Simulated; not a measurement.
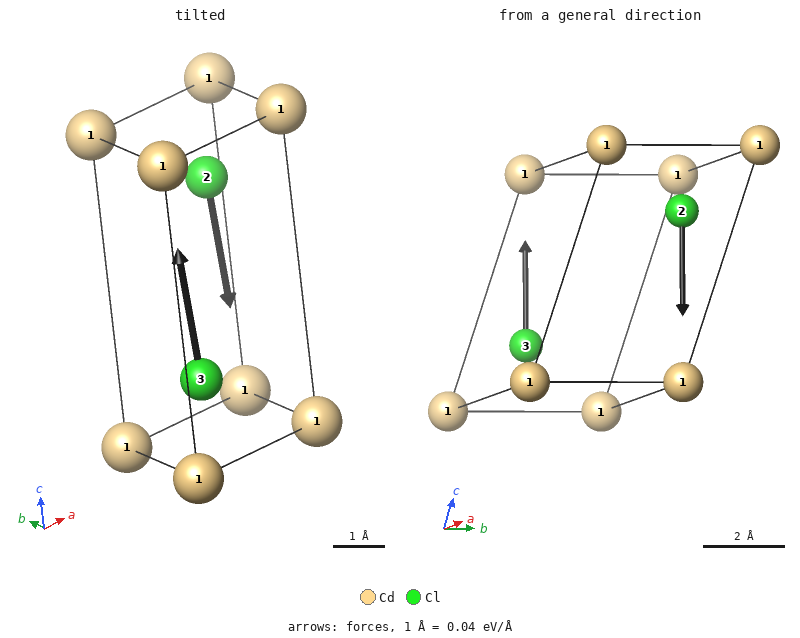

This spheres-only model is shown slightly off an axis and from a general direction. The parallelepiped is the cell (the run's own, in a reduced setting). The arrows are the computed forces on the atoms.

System: CdCl2. Results below were computed with DFT, PBE, plane waves, PAW; the settings were E_cut = 420 eV, k-points about 0.24 Å⁻¹ apart, Fermi-Dirac smearing of 0.02 eV, no spin polarisation.

> Is this an equilibrium geometry?

No. The atoms still feel forces of up to about 0.092 eV/Å, above a usual threshold of 0.01 to 0.03 eV/Å.

> Which atom is pushed hardest?

Cl2 and Cl3, about 0.092 eV/Å.

The cell started as a structure as deposited in the Crystallography Open Database. Earlier steps of the study may have refined or changed the cell and positions. It went into a calculation with the program.

Cost: the PBE band structure behind this (3 atoms in its input) took 3.8 s of wall time on 2 threads of Intel Xeon Platinum 8488C (Sapphire Rapids). The host was shared, and the program was a development build.
